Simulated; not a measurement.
**Density-of-states calculation, with input and output: LuF3**

System: LuF3 (P-3m1, 4 atoms in the cell).
Method: DFT PBE0, scalar-relativistic, plane waves, PAW, no spin polarisation.

The structure derives from a Materials Project entry. Figures and captions count atoms from 1; the log counts them from 0 in places.

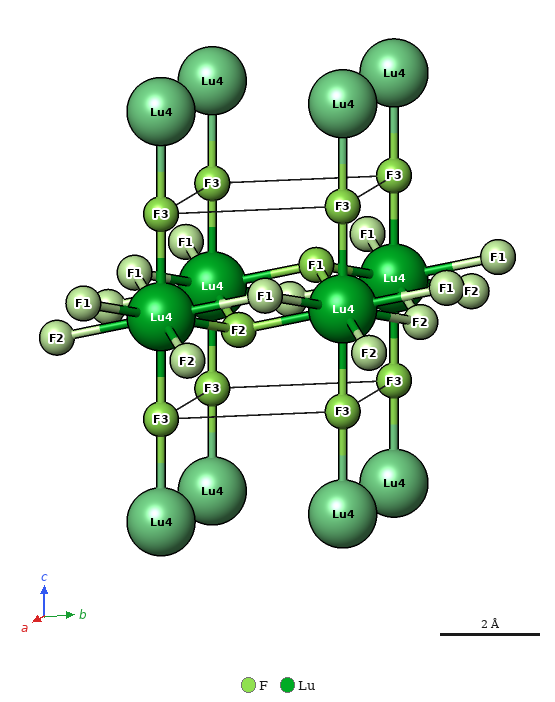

Figure 1. The structure (ball-and-stick view of the cell of the calculation, seen slightly off an axis; neighbours outside the cell are drawn fainter; atoms are numbered from 1 in the order of the input).

Results in brief

- outcome: converged
- space group (tolerance 0.01 Å): P-3m1 (164)
- electrons treated: 46
- free energy: −17162.7606 eV
- Fermi energy: 8.831 eV
- gap on the k-point mesh: 10.30 eV
- pressure: 5.08 GPa
- largest force (length of the vector): 0.123 eV/Å
- hardware: 4 threads of Arm Neoverse V2, 24 GiB of memory available, shared host
- wall time: 12 s (CPU time 33 s)
- peak memory: 0.82 GiB

Warnings of the run: the exchange loop's threshold is looser than advised for the stress; the SCF threshold is looser than advised for the printed stress. The cell is under a pressure of 5.1 GPa at this level, so it is not at its volume of zero pressure.

Input
```yaml
crystal:
  lattice:
    - [3.8061502726, 0.0, 0.0]
    - [-1.9030751363, 3.2962228267, 0.0]
    - [0.0, 0.0, 4.2287375094]
  atoms:
    - { symbol: F, position: [0.3333333333, 0.6666666667, 0.6270647767] }
    - { symbol: F, position: [0.6666666667, 0.3333333333, 0.3729352233] }
    - { symbol: F, position: [0.0, 0.0, 0.0] }
    - { symbol: Lu, position: [0.0, 0.0, 0.5] }
basis:
  ecutwfc: 420
  ecutrho_ratio: 4
kpoints:
  mp_grid: { grid: [4, 4, 4] }
hamiltonian:
  xc: pbe0
scf:
  occupations: { method: gaussian, width: 0.05 }
  n_extra_bands: 12
output:
  forces: true
  stress: true
  eigenvalues: true
  populations: true
  hubbard: { sites: [{ species: Lu, l: f }] }
  dos: { projected: true, de: 0.02 }
```

Launch command:
```bash
dft run input.yaml --threads 4 --pin off --max-ram 6144MiB --backend cpu --events-out ev --progress --plain --runs-dir out
```

Log
```
Warning: output.stress: scf.convergence.dr2_threshold = 1e-7 eV (the SCF's general default) is looser than the 4e-10 eV advised for a printed stress (1e-10 eV for each atom of the cell: 4). What an SCF threshold leaves in a stress goes as its square root, and in the free energy as the threshold itself, and one threshold admits the most on a small cell: of the crystals measured, under no hybrid functional and no lock of the moments, on runs that ended without the residual-converged pass, on stresses that held no estimate of that error, the worst erred by over 100 MPa in a component at 1e-7 eV an atom and by under 5 at 1e-10. Set scf.convergence.dr2_threshold to 4e-10 eV or tighter. The threshold is an SCF's pass mark: one that does not reach it within its budget of iterations ends unconverged, or closes short of it on a stop that the run arms, and scf.convergence.dr2_threshold's page says what that costs each kind of run
Warning: output.stress: scf.exx.energy_threshold = 1e-6 eV is looser than the 4e-8 eV advised for a stress under a hybrid functional (1e-8 eV for each atom of the cell: 4). Every SCF of the exchange loop can meet its threshold on dr2 while the loop round them stops early: no threshold on dr2 bounds what that leaves in the stress. Set scf.exx.energy_threshold to 4e-8 eV or tighter. The threshold is the loop's pass mark: a loop that does not reach it within its budget of cycles ends unconverged, and scf.exx.energy_threshold's page has the law
Lu: projections on atomic orbitals take those of the free atom [Kr 4d10] 4f14 5s2 5p6 5d1 6s2, of charge +0.00 (hamiltonian.pseudopotentials.projection_atoms); the dataset's partial waves leave at most 5.1e-5 of an orbital's norm unspanned inside its sphere
scf.n_extra_bands = 12 over 23 filled bands (N_el = 46.0): the run solves 35 bands
Engine: dft, aarch64-unknown-linux-gnu
Pseudopotentials: kind: paw
Pseudopotential: F, paw, valence charge 7, recommended cutoff 420 eV (normal), F.paw
Pseudopotential: Lu, paw, valence charge 25, recommended cutoff 420 eV (normal), Lu.paw
Functional definition: PBE0
  parameter a = 0.25
  parameter kappa = 0.804
  parameter beta = 0.06672455060314922
  exchange = (1 - a)*pbe_x(kappa = kappa, mu = beta*pi^2/3) + a*exact_x
  correlation = pbe_c(beta = beta)
Crystal: 4 atoms, lattice volume = 53.053 Å³
Basis set: ecut = 420 eV, 1011 PW (Γ), exchange–correlation on 54×54×60 points (8 copies of the dense FFT grid, shifted against one another)
Bands: 35, of which v1, the nominal top of the filled ones, is band 23 counted from 1 (22 counted from 0)
Symmetry: 12 space group operations
Space group: P-3m1 (ITA 164), of the structure as read, at distance tolerance 3.8e-5 Å
k-points: 13 of 64
Non-local potential: F, projectors of the file, l = 0: 2, l = 1: 2, l = 2: 1
Non-local potential: Lu, projectors of the file, l = 0: 3, l = 1: 2, l = 2: 2, l = 3: 3
PAW form: soft (Blöchl's): semilocal exchange-correlation on the pseudo side does not see the compensation charge
PAW frozen core: F, regenerated for the run's functional, and the local potential with it (the file was generated under x = pbe(κ = 0.804, μ = 0.2195149727645171), c = pbe(β = 0.06672455060314922))
PAW frozen core: Lu, regenerated for the run's functional, and the local potential with it (the file was generated under x = pbe(κ = 0.804, μ = 0.2195149727645171), c = pbe(β = 0.06672455060314922))
PAW one-centre angular grid: F, 110 points (default); XC on 64 Gauss nodes
PAW one-centre angular grid: Lu, 590 points (default); XC on 64 Gauss nodes
Initial density: superposition of atomic densities (neutral atoms: chi_scale 0, normalization atom), corrected by the library's trained network
Initial wavefunctions: pseudopotential atomic-orbital guess
Functional: x = pbe(κ = 0.804, μ = 0.2195149727645171), c = pbe(β = 0.06672455060314922), warm-up for x = 0.75 pbe(κ = 0.804, μ = 0.2195149727645171) + 0.25 exact, c = pbe(β = 0.06672455060314922)
SCF iter   1: F=—  HF=-17165.005537 eV  |F-HF|=—  |Δ(HF+E_count)|=         —  Δρ=1.52e-3  dr2=4.62e-4  ethr=1.77e-3  ⟨swp⟩=2.0  Hψ=3113  notcnv=0
preconditioner: auto → none  [insulator: Δε(μ)=6.962 eV  Ē_g=20.924 eV  σ=0.050 eV  W_gap=1.00  n_scr=20 (ndim 8)  ℏωp=33.8 eV  f_vac=0.219  D(μ)=0.00/eV (n_scr^D=0)]
SCF iter   2: F=-17165.003235 eV  HF=-17165.004995 eV  |F-HF|=1.76e-3  |Δ(HF+E_count)|=   5.43e-4  Δρ=1.16e-3  dr2=4.44e-4  ethr=1.00e-6  ⟨swp⟩=4.1  Hψ=1366  notcnv=0
SCF 1 stopped early in 2 iterations: F = -17165.003235 eV  dr2 = 4.44e-4
  greatest PAW one-centre occupation: 0.998 electrons in one spin orbital (limit 2), on the Lu atom at site 3 (counted from 0), in its partial waves of l = 3
Initial density: handed on by an earlier stage of this run
Initial wavefunctions: those handed on with the density
Functional: x = 0.75 pbe(κ = 0.804, μ = 0.2195149727645171) + 0.25 exact, c = pbe(β = 0.06672455060314922)
Frozen-core exchange: fock
SCF iter   1: F=—  HF=-17162.807686 eV  |F-HF|=—  |Δ(HF+E_count)|=         —  Δρ=1.10e-2  dr2=5.73e-2  ethr=9.65e-6  ⟨swp⟩=5.2  Hψ=1929  notcnv=0
preconditioner: auto → none  [insulator: Δε(μ)=10.445 eV  Ē_g=25.122 eV  σ=0.050 eV  W_gap=1.00  n_scr=20 (ndim 8)  ℏωp=33.8 eV  f_vac=0.219  D(μ)=0.00/eV (n_scr^D=0)]
SCF iter   2: F=—  HF=-17162.751823 eV  |F-HF|=—  |Δ(HF+E_count)|=   5.59e-2  Δρ=7.06e-3  dr2=1.70e-2  ethr=9.65e-6  ⟨swp⟩=4.0  Hψ=1521  notcnv=0
SCF iter   3: F=—  HF=-17162.740278 eV  |F-HF|=—  |Δ(HF+E_count)|=   1.15e-2  Δρ=2.84e-3  dr2=3.86e-3  ethr=9.65e-6  ⟨swp⟩=4.0  Hψ=1343  notcnv=0
SCF iter   4: F=—  HF=-17162.762108 eV  |F-HF|=—  |Δ(HF+E_count)|=   2.18e-2  Δρ=1.96e-3  dr2=2.09e-3  ethr=2.77e-6  ⟨swp⟩=4.0  Hψ=1195  notcnv=0
iter 5 solved again at ethr=2.11e-8 eV; its pass at ethr=2.77e-6 eV (dr2=9.73e-6 eV) is discarded
SCF iter   5: F=—  HF=-17162.761055 eV  |F-HF|=—  |Δ(HF+E_count)|=   1.05e-3  Δρ=2.02e-4  dr2=4.10e-5  ethr=2.11e-8  ⟨swp⟩=3.4  Hψ=1954  notcnv=0  defer=1
SCF iter   6: F=—  HF=-17162.761257 eV  |F-HF|=—  |Δ(HF+E_count)|=   2.02e-4  Δρ=2.18e-4  dr2=2.43e-5  ethr=2.04e-8  ⟨swp⟩=4.1  Hψ=1203  notcnv=0  defer=1
SCF iter   7: F=-17162.761253 eV  HF=-17162.761250 eV  |F-HF|=2.54e-6  |Δ(HF+E_count)|=   6.42e-6  Δρ=3.20e-5  dr2=2.04e-6  ethr=2.04e-8  ⟨swp⟩=3.0  Hψ=1002  notcnv=0
SCF 2 stopped early in 7 iterations: F = -17162.761253 eV  dr2 = 2.04e-6
  Residual-converged pass: ⟨swp⟩=3.5  Hψ=1313  notcnv=0  max |occ|·‖R‖ = 6.6e-6 eV (tolerance 6.7e-6 eV)  dr2=2.04e-6  dr2_onsite=6.63e-8  max |Δocc| = 0.0e0
  greatest PAW one-centre occupation: 0.998 electrons in one spin orbital (limit 2), on the Lu atom at site 3 (counted from 0), in its partial waves of l = 1
hybrid outer 1: dexx = +2.218e-2 eV, tail = 6.29e-4 eV
Frozen-core exchange: fock
SCF iter   1: F=—  HF=-17162.760625 eV  |F-HF|=—  |Δ(HF+E_count)|=         —  Δρ=5.88e-5  dr2=1.22e-6  ethr=6.83e-6  ⟨swp⟩=2.7  Hψ=919  notcnv=0
preconditioner: auto → none  [insulator: Δε(μ)=10.300 eV  Ē_g=24.887 eV  σ=0.050 eV  W_gap=1.00  n_scr=20 (ndim 8)  ℏωp=33.8 eV  f_vac=0.225  D(μ)=0.00/eV (n_scr^D=0)]
SCF iter   2: F=—  HF=-17162.760630 eV  |F-HF|=—  |Δ(HF+E_count)|=   5.35e-6  Δρ=3.46e-5  dr2=3.09e-7  ethr=1.93e-9  ⟨swp⟩=4.5  Hψ=1464  notcnv=0  defer=1
SCF iter   3: F=—  HF=-17162.760630 eV  |F-HF|=—  |Δ(HF+E_count)|=   9.45e-9  Δρ=1.32e-5  dr2=3.67e-8  ethr=4.82e-10  ⟨swp⟩=3.1  Hψ=909  notcnv=0  defer=1
SCF iter   4: F=—  HF=-17162.760630 eV  |F-HF|=—  |Δ(HF+E_count)|=   1.67e-7  Δρ=2.60e-6  dr2=2.23e-9  ethr=4.46e-11  ⟨swp⟩=4.1  Hψ=1243  notcnv=0  defer=1
SCF iter   5: F=-17162.760630 eV  HF=-17162.760630 eV  |F-HF|=8.73e-11  |Δ(HF+E_count)|=   3.26e-9  Δρ=5.28e-7  dr2=1.18e-10  ethr=3.62e-12  ⟨swp⟩=4.1  Hψ=1205  notcnv=0  defer=1
SCF 3 converged in 5 iterations: F = -17162.760630 eV  dr2 = 1.18e-10
  Residual-converged pass: ⟨swp⟩=2.6  Hψ=750  notcnv=0  max |occ|·‖R‖ = 5.8e-7 eV (tolerance 6.3e-7 eV)  dr2=1.18e-10  dr2_onsite=3.47e-11  max |Δocc| = 0.0e0
hybrid outer 2: dexx = +1.931e-6 eV, tail = 2.49e-7 eV, Δε = 8.60e-3 eV (about 4.79e-4 eV left of the loop's levels), ΔF = 1.85e-5 eV/Å (tail 3.22e-5)
Frozen-core exchange: fock
SCF iter   1: F=—  HF=-17162.760630 eV  |F-HF|=—  |Δ(HF+E_count)|=         —  Δρ=2.35e-6  dr2=1.95e-9  ethr=2.71e-9  ⟨swp⟩=4.5  Hψ=957  notcnv=0
preconditioner: auto → none  [insulator: Δε(μ)=10.300 eV  Ē_g=24.888 eV  σ=0.050 eV  W_gap=1.00  n_scr=20 (ndim 8)  ℏωp=33.8 eV  f_vac=0.225  D(μ)=0.00/eV (n_scr^D=0)]
SCF iter   2: F=-17162.760630 eV  HF=-17162.760630 eV  |F-HF|=4.00e-11  |Δ(HF+E_count)|=  9.79e-10  Δρ=7.84e-7  dr2=1.95e-10  ethr=3.93e-12  ⟨swp⟩=4.2  Hψ=1227  notcnv=0
SCF 4 converged in 2 iterations: F = -17162.760630 eV  dr2 = 1.95e-10
  Residual-converged pass: ⟨swp⟩=2.1  Hψ=684  notcnv=0  max |occ|·‖R‖ = 1.4e-6 eV (tolerance 1.4e-6 eV)  dr2=1.95e-10  dr2_onsite=3.94e-11  max |Δocc| = 0.0e0
```

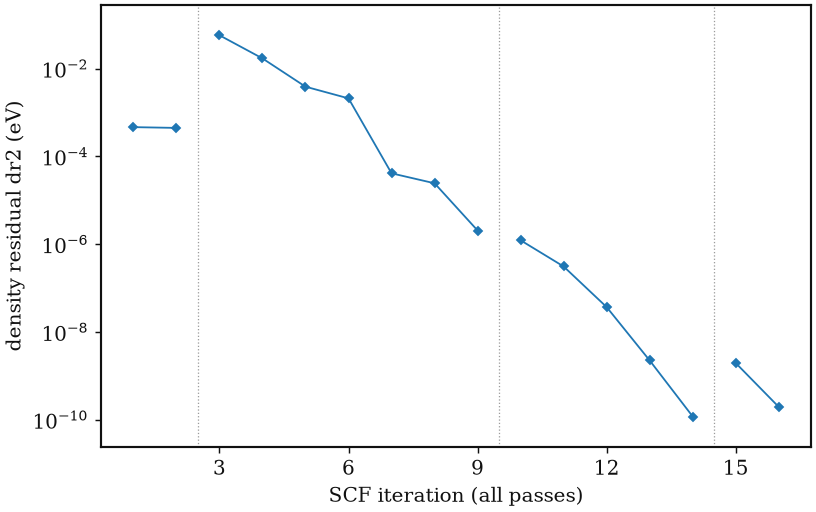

Figure 2. Convergence of the self-consistent field: density residual dr2 against the SCF iteration. The run starts with a semilocal functional; after that each stretch between dotted lines is one SCF of the hybrid functional between two exact rebuilds of the exchange operator by the outer loop. Early passes are stopped at a loose threshold. The passes take 2, 7, 5 and 2 iterations.

```
hybrid outer 3: dexx = +1.085e-9 eV, tail = 5.61e-10 eV, Δε = 1.14e-4 eV (about 1.62e-5 eV left of the loop's levels), ΔF = 1.43e-5 eV/Å (tail 2.51e-5)
hybrid SCF converged: 3 outer / 14 inner (+2 warm-up), last move |dexx| = 1.08e-9 eV, tail = 5.61e-10 eV
Stability not checked: this state was not tested for a lower state beside it, because the functional holds exact exchange (a hybrid, or Hartree-Fock), whose exchange loop this test does not read (fock_operator; see scf.lower_state_search)
Free energy (F): -17162.760630 eV
Frozen-core exchange: fock
Harris-Foulkes:  -17162.760630 eV  (|F-HF|=4.00e-11)
Internal energy: -17162.760630 eV  (E = F + TS)
E sigma→0 (E₀):  -17162.760630 eV
Fermi energy:    8.831217 eV
--- Per-component energies (eV) ---
  E_band       = -266.862829
  E_kinetic    = 1042.216345
  E_local      = -9124.243580  (includes V_loc(G=0)·N_el)
  E_nonlocal   = 782.499283
  E_hartree    = 3783.718579
  E_xc         = -353.167478
  E_vxc        = -436.137786  (∫ρ·V_xc dr)
  E_exx        = -206.622269  (= α·E_x^exact, valence–valence)
  E_paw        = -7862.604293  (= ΣΔE_a)
  E_vpaw       = 314.604373  (= ΣTr[D̂ρ^β])
  E_aug_tail   = 0.006145  (compensation charges beyond the density's cutoff)
  E_ewald      = -5226.119342
  E_core_change = 1.555981  (= ΣΔE_core)
  E_smearing   = -0.000000  (= −TS)
  E_closure    = -0.000000  (closes the sum)
  Σ components = -17162.760630   (vs F -17162.760630, Δ=-3.64e-12)
--- Forces (eV/Å), atoms counted from 1 ---
  atom   1  F      0.00000000     0.00000000    -0.12318828
  atom   2  F      0.00000000    -0.00000000     0.12318828
  atom   3  F      0.00000000    -0.00000000     0.00000000
  atom   4  Lu     0.00000000     0.00000000     0.00000000
  max |Σ_I F_I| component: 1.16e-18 eV/Å
--- Stress (GPa, compression-positive) ---
        5.058126       0.000000       0.000000
        0.000000       5.058126       0.000000
        0.000000       0.000000       5.131163
  P = ⅓ Tr σ = 5.0825 GPa (50.825 kbar)
--- Band table (eV; the first three rows and the last of 13) ---
  k-point 0: bands = ["-49.9020", "-19.6884", "-19.3118", "-19.3118", "-18.9652", "-17.8249", "-17.5441", "-0.0997", "-0.0997", "1.1601", "1.4464", "1.5082", "1.5082", "1.5749", "1.5749", "1.7402", "1.8783", "2.2757", "2.6101", "2.6101", "3.4264", "3.4264", "3.4877", "13.9808", "15.2905", "15.2905", "18.3691", "19.3176", "19.3176", "20.7887", "23.1468", "26.2805", "26.2805", "26.4294", "26.4294"]
  k-point 1: bands = ["-49.9010", "-20.3531", "-19.3081", "-19.3081", "-18.9112", "-17.7023", "-16.7609", "-0.1127", "-0.1127", "0.8496", "1.3834", "1.5037", "1.5037", "1.6556", "1.6556", "1.7402", "1.8809", "2.1253", "2.6097", "2.6097", "2.7686", "3.2078", "3.2078", "14.8216", "15.7724", "15.7724", "18.5701", "19.3956", "19.3956", "20.6420", "24.5592", "24.5592", "24.6394", "27.8313", "27.8313"]
  k-point 2: bands = ["-49.9001", "-20.7675", "-19.3043", "-19.3043", "-18.8958", "-17.6980", "-16.0478", "-0.1261", "-0.1261", "0.2728", "1.3176", "1.4987", "1.4987", "1.7402", "1.7547", "1.7547", "1.7924", "2.1445", "2.3453", "2.6308", "2.6308", "2.9589", "2.9589", "16.2670", "16.2670", "16.4554", "16.9877", "19.5021", "19.5021", "21.7328", "23.8450", "23.8450", "26.4696", "28.0064", "28.0064"]
  k-point 12: bands = ["-49.8902", "-20.6309", "-20.6022", "-19.9133", "-17.6043", "-17.1009", "-16.0685", "-0.1712", "0.4337", "0.5693", "0.6842", "1.2227", "1.6338", "1.7235", "1.7489", "1.7641", "1.7883", "1.8711", "2.4936", "2.6568", "2.7153", "2.9430", "3.4547", "15.8387", "15.9987", "17.1637", "17.7672", "19.9703", "20.2182", "20.9557", "22.9209", "24.1483", "24.4428", "24.7556", "29.5689"]
--- Löwdin populations: 4 sites ---
  site symbol       q [e]
     0      F      7.4574
     1      F      7.4574
     2      F      7.4652
     3     Lu     23.5385
  spilling = 0.001772 (of n_electrons = 46.000000)
--- Occupation matrices: 1 shell (Löwdin-built; ε = 2.00e-2, provisional) ---
  Lu3 f_4F: site group D3d (-3m)
  Lu3 f_4F -      Tr n = 6.9989  λ = 1.000 1.000 1.000 1.000 1.000 1.000 1.000  [7× z3 0.14 Eu(0.57)]
  Tr n, λ and their labels are of the run-group-symmetrised matrices; stabiliser: 24 of 24 elements of G0×{1,Θ} (closed), max defect 2.0e-15 at τ = 4.2e-3
```

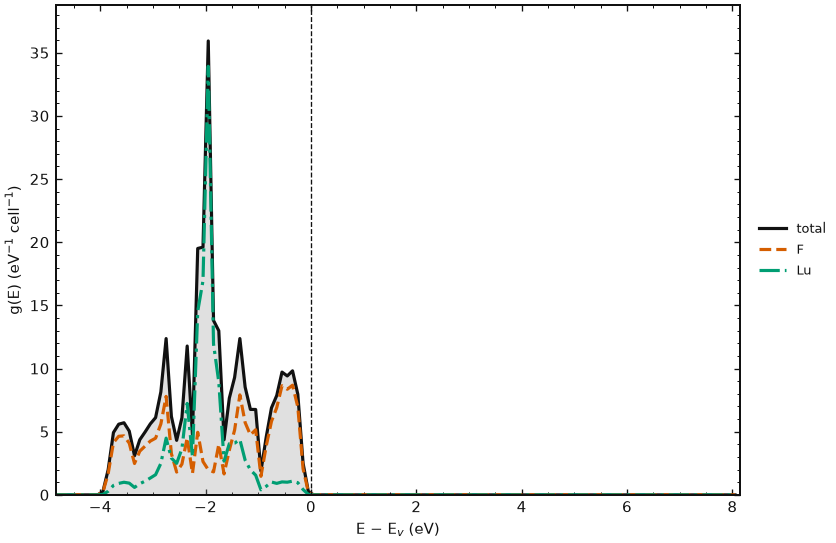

Figure 3. Density of states (projected on Löwdin-orthogonalised atomic shells), with energies from the valence-band top. There is a gap of 10.30 eV on the k-point mesh.

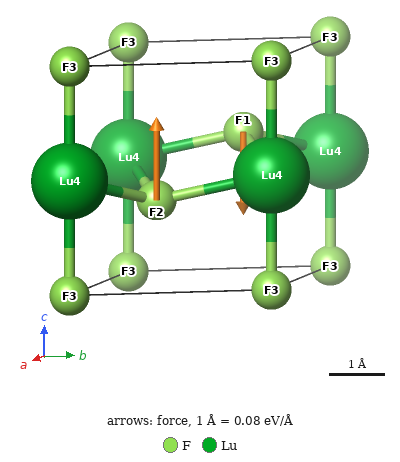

Figure 4. Forces on the atoms as orange arrows (ball-and-stick view of the cell of the calculation, seen slightly off an axis; atoms are numbered from 1 in the order of the input). The largest act on F1, F2 (0.12 eV/Å). The geometry is not a stationary point of this energy.
